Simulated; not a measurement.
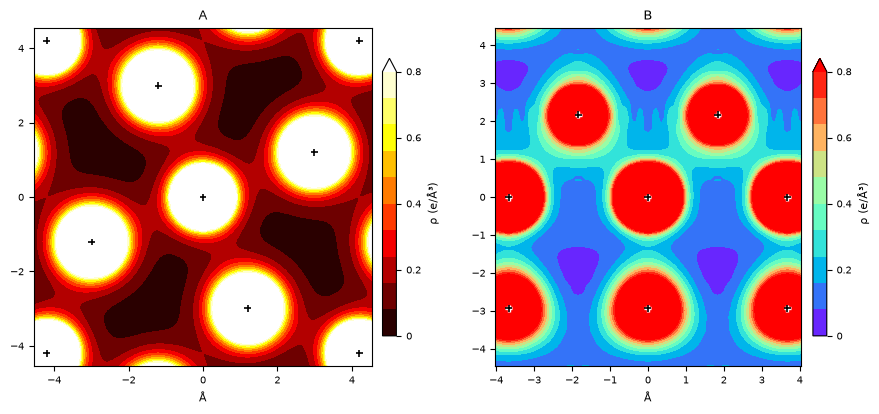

The valence charge density (pseudo) of 2 systems, each on a plane through atoms (crosses mark nuclei in the plane).

Level of theory: DFT PBE, scalar-relativistic, plane waves, PAW.

System 1: ZrGeSe, the (100) plane of the conventional cell. Space group P4/nmm; computed pressure about 6 GPa in this cell.

```cif
data_structure
_symmetry_space_group_name_H-M 'P 1'
_symmetry_Int_Tables_number 1
_cell_length_a 3.6734
_cell_length_b 3.6734
_cell_length_c 8.2202
_cell_angle_alpha 90.000
_cell_angle_beta 90.000
_cell_angle_gamma 90.000
_cell_volume 110.92
loop_
_atom_site_label
_atom_site_type_symbol
_atom_site_fract_x
_atom_site_fract_y
_atom_site_fract_z
_atom_site_occupancy
Zr1 Zr 0.00000 0.50000 0.26372 1
Zr2 Zr 0.50000 0.00000 0.73628 1
Ge1 Ge 0.00000 0.00000 0.00000 1
Ge2 Ge 0.50000 0.50000 0.00000 1
Se1 Se 0.00000 0.50000 0.61953 1
Se2 Se 0.50000 0.00000 0.38047 1
```

System 2: In₅Bi₃, the (001) plane of the conventional cell. Space group I4/mcm.

```xyz
32
Lattice="8.3975 0.0000 0.0000 0.0000 8.3975 0.0000 0.0000 0.0000 13.6537" Properties=species:S:1:pos:R:3 pbc="T T T"
In    1.2521    5.4508    2.2708
In    5.4508    1.2521    9.0976
In    2.9467    1.2521    2.2708
In    7.1454    5.4508    9.0976
In    7.1454    2.9467    2.2708
In    2.9467    7.1454    9.0976
In    1.2521    2.9467    9.0976
In    5.4508    7.1454    2.2708
In    1.2521    2.9467    4.5561
In    5.4508    7.1454   11.3830
In    2.9467    7.1454    4.5561
In    7.1454    2.9467   11.3830
In    2.9467    1.2521   11.3830
In    7.1454    5.4508    4.5561
In    5.4508    1.2521    4.5561
In    1.2521    5.4508   11.3830
In    0.0000    0.0000    0.0000
In    4.1987    4.1987    6.8269
In    0.0000    0.0000    6.8269
In    4.1987    4.1987    0.0000
Bi    2.9915    7.1903    0.0000
Bi    7.1903    2.9915    6.8269
Bi    1.2072    2.9915    0.0000
Bi    5.4060    7.1903    6.8269
Bi    5.4060    1.2072    0.0000
Bi    1.2072    5.4060    6.8269
Bi    2.9915    1.2072    6.8269
Bi    7.1903    5.4060    0.0000
Bi    0.0000    0.0000    3.4134
Bi    4.1987    4.1987   10.2403
Bi    0.0000    0.0000   10.2403
Bi    4.1987    4.1987    3.4134
```

> Which map belongs to which system?

Panel A is system 2, In₅Bi₃: the plane holds In and Bi. In–Bi (3.23 Å): ρ at the midpoint is about 0.18 e/Å³. Panel B is system 1, ZrGeSe: the plane holds Zr, Ge and Se. Zr–Ge (2.84 Å): ρ at the midpoint is about 0.29 e/Å³.

Cost: of two timed runs behind this (PBE cell relaxation; inputs of 6 to 16 atoms), the shorter needed 78 s of wall time and the longer 4.2 min, on 4 to 8 threads of Intel Xeon at 2.7 GHz. Launch command of the longer: `dft run input.yaml --threads 8 --pin off --max-ram 22528MiB --backend cpu --events-out ev --progress --plain --runs-dir out`. The hosts were shared, so the times are rough. The program was a development build.
